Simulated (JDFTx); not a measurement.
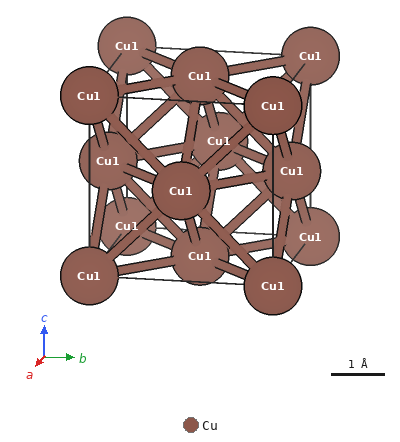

**Figure 1.** The input geometry (ball-and-stick view of the cell 4 times as large as that of the calculation, set on its symmetry axes, seen slightly off an axis; atoms are numbered from 1 in the order of the input). An atom can appear more than once, as a periodic image. Near neighbours in the periodic cell (some may lie outside the picture): Cu has 12 Cu at 2.52 Å.

Run report: Cu, single-point calculation at one volume of an equation of state

- system: Cu (Fm-3m, 1 atom in the cell)
- method: Kohn-Sham DFT of a periodic cell, PBEsol, PseudoDojo-SR-PBEsol-0.4.1-standard, no spin polarisation (JDFTx 1.7.0 (patched build))

The structure derives from an entry of the Crystallography Open Database. It belongs to a series of runs on one base structure; here: volume scaled by 0.96.

## What the program printed
```
*************** JDFTx 1.7.0 (patched build) ***************

Input parsed successfully to the following command list (including defaults):
[... the input with its defaults ...]

---------- Setting up symmetries ----------

Found 48 point-group symmetries of the bravais lattice
Found 48 space-group symmetries with basis
Applied RMS atom displacement 0 bohrs to make symmetries exact.

---------- Initializing the Grid ----------
R =
[            0      3.36952      3.36952  ]
[      3.36952            0      3.36952  ]
[      3.36952      3.36952            0  ]
unit cell volume = 76.5126
G =
[  -0.932357   0.932357   0.932357  ]
[   0.932357  -0.932357   0.932357  ]
[   0.932357   0.932357  -0.932357  ]
Minimum fftbox size, Smin = [  32  32  32  ]
Chosen fftbox size, S = [  32  32  32  ]

---------- Exchange Correlation functional ----------
Initalized PBEsol GGA exchange.
Initalized PBEsol GGA correlation.

---------- Setting up pseudopotentials ----------
Width of ionic core gaussian charges (only for fluid interactions / plotting) set to 0

Reading pseudopotential file 'pseudo/Cu.upf':
  'Cu' pseudopotential, 'PBESOL' functional
  Generated using ONCVPSP code by D. R. Hamann
  19 valence electrons, 4 orbitals, 6 projectors, 1001 radial grid points, with lMax = 2
    3S    l: 0   occupation:  2.0   eigenvalue: -4.204292
    3P    l: 1   occupation:  6.0   eigenvalue: -2.645923
    3D    l: 2   occupation: 10.0   eigenvalue: -0.185942
    4S    l: 0   occupation:  1.0   eigenvalue: -0.169360
  Core radius for overlap checks: 1.70 bohrs.

Initialized 1 species with 1 total atoms.

Folded 1 k-points by 13x13x13 to 2197 k-points.

---------- Setting up k-points, bands, fillings ----------
Reduced to 84 k-points under symmetry.
Computing the number of bands and number of electrons
Calculating initial fillings.
nElectrons:  19.000000   nBands: 15   nStates: 84

----- Setting up reduced wavefunction bases (one per k-point) -----
average nbasis = 1140.122 , ideal nbasis = 1140.154

---------- Setting up ewald sum ----------
Optimum gaussian width for ewald sums = 1.717789 bohr.
Real space sum over 2197 unit cells with max indices [  6  6  6  ]
Reciprocal space sum over 2197 terms with max indices [  6  6  6  ]

---------- Allocating electronic variables ----------
Initializing wave functions:  linear combination of atomic orbitals
Note: number of bands (15) exceeds available atomic orbitals (10)
Cu pseudo-atom occupations:   s ( 2 1 )  p ( 6 )  d ( 10 )
	FillingsUpdate:  mu: +0.616492536  nElectrons: 19.000000
LCAOMinimize: Iter:   0  F: -185.3674114989936186  |grad|_K:  4.669e-03  alpha:  1.000e+00
	FillingsUpdate:  mu: +0.692895854  nElectrons: 19.000000
LCAOMinimize: Iter:   1  F: -185.4326800050087627  |grad|_K:  1.046e-03  alpha:  4.487e-01  linmin:  3.216e-01  cgtest: -1.124e+00
LCAOMinimize: 	Bad step direction: g.d > 0.
[... 12 lines of inner loops ...]
LCAOMinimize: Encountered beta<0, resetting CG.
	FillingsUpdate:  mu: +0.671795693  nElectrons: 19.000000
LCAOMinimize: Iter:   7  F: -185.4368388042379650  |grad|_K:  6.674e-09  alpha:  3.932e-01  linmin: -6.879e-02  cgtest:  1.526e-01
LCAOMinimize: Converged (|Delta F|<1.000000e-06 for 2 iters).

-------- Electronic minimization -----------
Will mix electronic density at each iteration.
	FillingsUpdate:  mu: +0.671795693  nElectrons: 19.000000
	FillingsUpdate:  mu: +0.666753011  nElectrons: 19.000000
SCF: Cycle:  0   F: -185.446173593762268   dF: -9.335e-03   |Residual|: 6.215e-02   |deigs|: 3.880e-01
	FillingsUpdate:  mu: +0.675678359  nElectrons: 19.000000
SCF: Cycle:  1   F: -185.448015288503512   dF: -1.842e-03   |Residual|: 1.876e-02   |deigs|: 1.914e-02
	FillingsUpdate:  mu: +0.672671858  nElectrons: 19.000000
SCF: Cycle:  2   F: -185.448279196495747   dF: -2.639e-04   |Residual|: 7.790e-03   |deigs|: 5.329e-03
	FillingsUpdate:  mu: +0.672737861  nElectrons: 19.000000
SCF: Cycle:  3   F: -185.448285129644916   dF: -5.933e-06   |Residual|: 8.547e-04   |deigs|: 6.061e-04
	FillingsUpdate:  mu: +0.672643447  nElectrons: 19.000000
SCF: Cycle:  4   F: -185.448285283253682   dF: -1.536e-07   |Residual|: 3.691e-04   |deigs|: 1.784e-04
	FillingsUpdate:  mu: +0.672685127  nElectrons: 19.000000
SCF: Cycle:  5   F: -185.448285379405036   dF: -9.615e-08   |Residual|: 6.048e-05   |deigs|: 1.078e-04
	FillingsUpdate:  mu: +0.672678458  nElectrons: 19.000000
SCF: Cycle:  6   F: -185.448285385075053   dF: -5.670e-09   |Residual|: 1.187e-05   |deigs|: 8.609e-05
	FillingsUpdate:  mu: +0.672677024  nElectrons: 19.000000
SCF: Cycle:  7   F: -185.448285385600684   dF: -5.256e-10   |Residual|: 1.488e-05   |deigs|: 7.225e-05
	FillingsUpdate:  mu: +0.672678814  nElectrons: 19.000000
SCF: Cycle:  8   F: -185.448285385913749   dF: -3.131e-10   |Residual|: 3.271e-06   |deigs|: 3.503e-04
SCF: Converged (|Delta E|<1.000000e-09 for 2 iters).

Setting wave functions to eigenvectors of Hamiltonian

# Stress tensor in Cartesian coordinates [Eh/a0^3]:
[  2.45981e-05            0            0  ]
[            0  2.45981e-05            0  ]
[            0            0  2.45981e-05  ]

# Ionic positions in lattice coordinates:
ion Cu   0.000000000000000   0.000000000000000   0.000000000000000 1

# Forces in Cartesian coordinates:
force Cu  -0.000000000000000   0.000000000000000   0.000000000000000 1

# Energy components:
   Eewald =     -122.8021306339313554
       EH =       55.2554211012288263
     Eloc =     -152.3146989311835284
      Enl =      -33.4030341465939600
      Exc =      -23.1140172378576416
 Exc_core =        4.0102242212412209
       KE =       86.9200507965930598
-------------------------------------
     Etot =     -185.4481848305034077
       TS =        0.0001005554103464
-------------------------------------
        F =     -185.4482853859137492

IonicMinimize: Iter:   0  F: -185.448285385913749  |grad|_K:  0.000e+00
IonicMinimize: Converged (|grad|_K<1.000000e-04).

#--- Lowdin population analysis ---
# oxidation-state Cu +0.170

Dumping 'run.eigStats' ...
	eMin: -3.463558 at state 0 ( [ +0.000000 +0.000000 +0.000000 ] spin 0 )
	HOMO: +0.666424 at state 32 ( [ +0.000000 +0.230769 +0.461538 ] spin 0 )
	mu  : +0.672679
	LUMO: +0.673068 at state 39 ( [ +0.000000 +0.307692 +0.461538 ] spin 0 )
	eMax: +1.914113 at state 42 ( [ +0.000000 +0.307692 -0.307692 ] spin 0 )
	HOMO-LUMO gap: +0.006645
	Optical gap  : +0.062900 at state 39 ( [ +0.000000 +0.307692 +0.461538 ] spin 0 )
Done!
```

The run was set up as follows.

## The input
```
include Cu.lattice
coords-type Lattice
include Cu.ionpos

ion-species pseudo/Cu.upf
elec-cutoff 46
elec-ex-corr gga-PBEsol
kpoint-folding 13 13 13
elec-smearing Fermi 0.0018374661
elec-n-bands 15
electronic-SCF nIterations 100 energyDiffThreshold 1e-09
electronic-minimize nIterations 30 energyDiffThreshold 1e-7
forces-output-coords Cartesian

dump-name run.$VAR
dump End Ecomponents EigStats BandEigs Kpoints Forces Stress ElecDensity Dtot KEdensity
```

## File Cu.lattice
```
lattice \
    0.0000000000     3.3695164738     3.3695164738 \
    3.3695164738     0.0000000000     3.3695164738 \
    3.3695164738     3.3695164738     0.0000000000
```

## File Cu.ionpos
```
ion Cu     0.0000000000     0.0000000000     0.0000000000 1
```

Launch command:
```bash
jdftx -c 1 -i Cu.in -o Cu.out
```

## Summary

```tsv
quantity	value
outcome	converged
space group (tolerance 0.01 Å)	Fm-3m (225)
electrons treated	19
free energy	−5046.3049 eV
Fermi energy	18.305 eV
gap on the k-point mesh	none (metallic)
pressure	−0.72 GPa
largest force (length of the vector)	under 0.001 eV/Å
hardware	1 thread of Arm Neoverse V2, 24 GiB of memory available, shared host
wall time	37 s
peak memory	0.08 GiB
```
